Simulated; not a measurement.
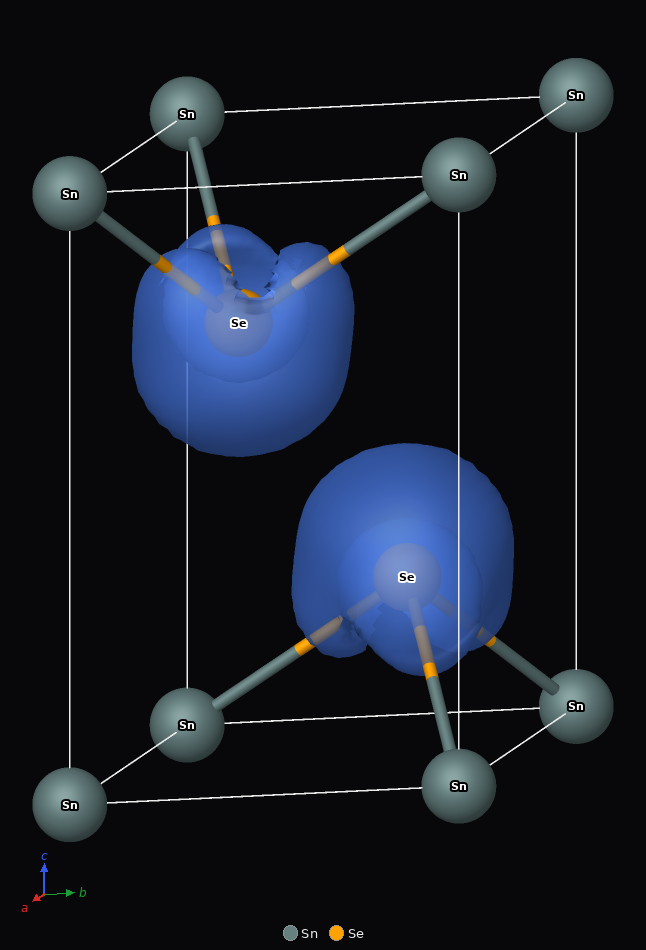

*SnSe2. Isosurface of the ELF at 0.75 (blue), seen slightly off an axis. Only the valence region is drawn (cores and ρ < 0.01 e/Å³ removed). Sticks mark near contacts.*

Space group P-3m1.

Level of theory: DFT PBE+D3(BJ), scalar-relativistic, plane waves, PAW.

Core electrons are frozen (PAW), and the valence fields are smoothed inside the atomic spheres.

The calculation's input:

```
crystal:
  lattice:
    - [3.8390485953, 0.0, 0.0]
    - [-1.9195242977, 3.3247136098, 0.0]
    - [0.0, 0.0, 6.0116311052]
  atoms:
    - { symbol: Sn, position: [0.0, 0.0, 0.0] }
    - { symbol: Se, position: [0.3333333333, 0.6666666667, 0.2651529963] }
    - { symbol: Se, position: [0.6666666667, 0.3333333333, 0.7348470037] }
basis:
  ecutwfc: 420
kpoints:
  mp_grid: { grid: [12, 12, 6] }
hamiltonian:
  xc: pbe
  dispersion: d3bj
scf:
  occupations: { method: gaussian, width: 0.02 }
output:
  forces: true
  stress: true
  eigenvalues: true
  write_density: true
  write_potential: true
  elf: true
  volumetric_format: npy
relax:
  adjacent_minimum: "off"
  f_tol: 0.005
  max_steps: 80
  cell: { stress_tol: 0.05 }
```

Run with:

```sh
dft run input.yaml --threads 4 --pin off --max-ram 10240MiB --backend cpu --events-out ev --progress --plain --runs-dir out
```

Below, planes, directions and counts refer to the conventional cell (a = 3.84 Å, b = 3.84 Å, c = 6.01 Å, α = 90.00°, β = 90.00°, γ = 120.00°).

> Identify the bonds, lone pairs and shells in this picture.

The surface consists of two regions wrapped around Se (the valence shell of each), counted in one cell of 3 atoms. Any copies at cell faces, edges or corners count once. Along the contacts the grid gives the following. Sn–Se (2.73 Å): the ELF is about 0.60 at the midpoint.

> Metal or insulator at this level of theory?

It is gapped, with a Kohn–Sham gap of 0.35 eV at the computed k-points, an upper bound to the gap of this method.

Cost: a run of the PBE+D3(BJ) cell relaxation behind this (3 atoms in its input) took 3.5 s on 4 threads of Intel Xeon 6975P-C (Granite Rapids), with a peak memory of 0.6 GiB. The host was shared, and the program was a development build.
